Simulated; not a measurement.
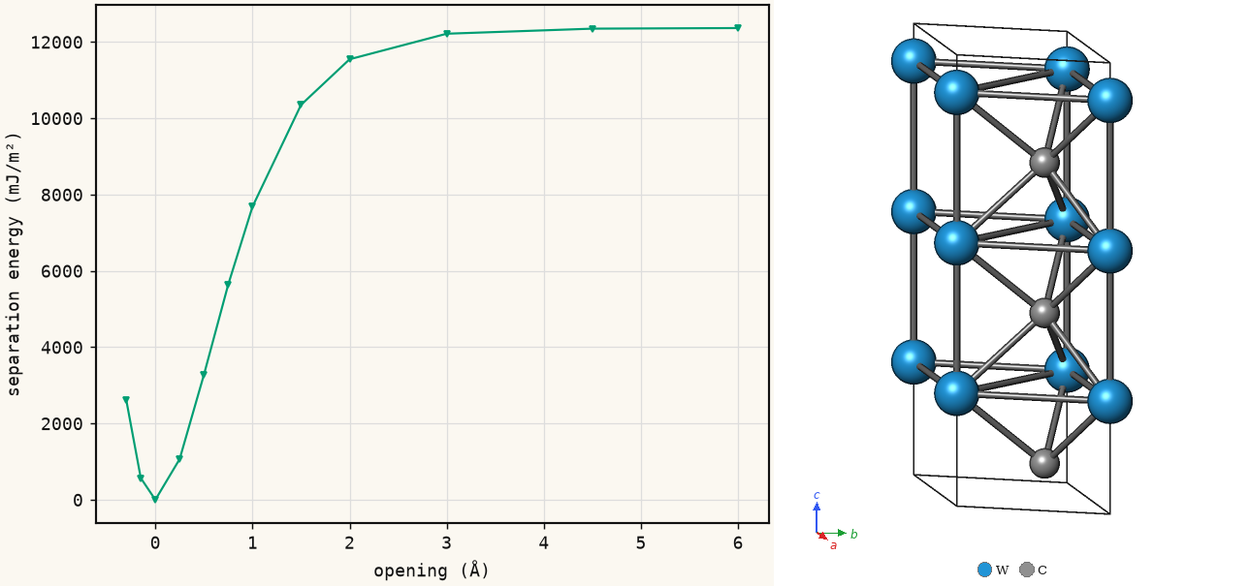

The picture above shows the separation energy against opening for WC, space group P-6m2 (No. 187). The cell is drawn beside the plot.

The given structure:
```yaml
crystal:
  lattice:
    - [-2.91209, 0.00000, 0.00000]
    - [-1.45605, -2.52195, 0.00000]
    - [0.00000, 0.00000, 8.50860]
  atoms:
    - { symbol: W, position: [0.00000, 0.00000, 0.91665] }
    - { symbol: W, position: [0.00000, 0.00000, 0.24998] }
    - { symbol: W, position: [0.00000, 0.00000, 0.58332] }
    - { symbol: C, position: [0.66667, 0.66667, 0.08332] }
    - { symbol: C, position: [0.66667, 0.66667, 0.41665] }
    - { symbol: C, position: [0.66667, 0.66667, 0.74998] }
```

Calculation: rigid opening of a crystal across a plane by lengthening cell vector c along the normal, one cut a cell, unrelaxed, by plane-wave density functional theory with PAW datasets, free energies less that of the undisturbed cell; scalar-relativistic. Level: r2SCAN, no spin polarisation.

- wave cutoff: 500 eV
- k mesh: 23×23×7
- occupations: Gaussian
- smearing width: 0.15 eV
- k shift: (0, 0, 0) (mesh steps)
- start: relaxed
- height of the cut: 0 (fraction of cell vector c)

Question: What work of separation does the curve reach?

Answer: The energy levels off at about 12400 mJ/m², the work of separating the two rigid halves, or 6180 mJ/m² for each new face on average.

Question: Is the given structure stable along this path?

Answer: Yes: the energy rises on both sides of the starting structure, which is therefore a minimum along this path.

Question: What does the calculation give for the greatest sampled traction?

Answer: 96.1 GPa.

Question: What does the calculation give for the opening at greatest traction?

Answer: 0.5 Å.

Time and hardware: 12 of the runs behind this (r2SCAN single point; inputs of 6 atoms) needed 17 to 47 s of wall time each (median 25 s), on 2 threads of AMD EPYC 9R45 (Zen 5). Launch command: `dft run input.yaml --threads 2 --pin off --max-ram 5120MiB --backend cpu --events-out ev --progress --plain --runs-dir out`. The hosts were shared with other jobs. The program was a development build.
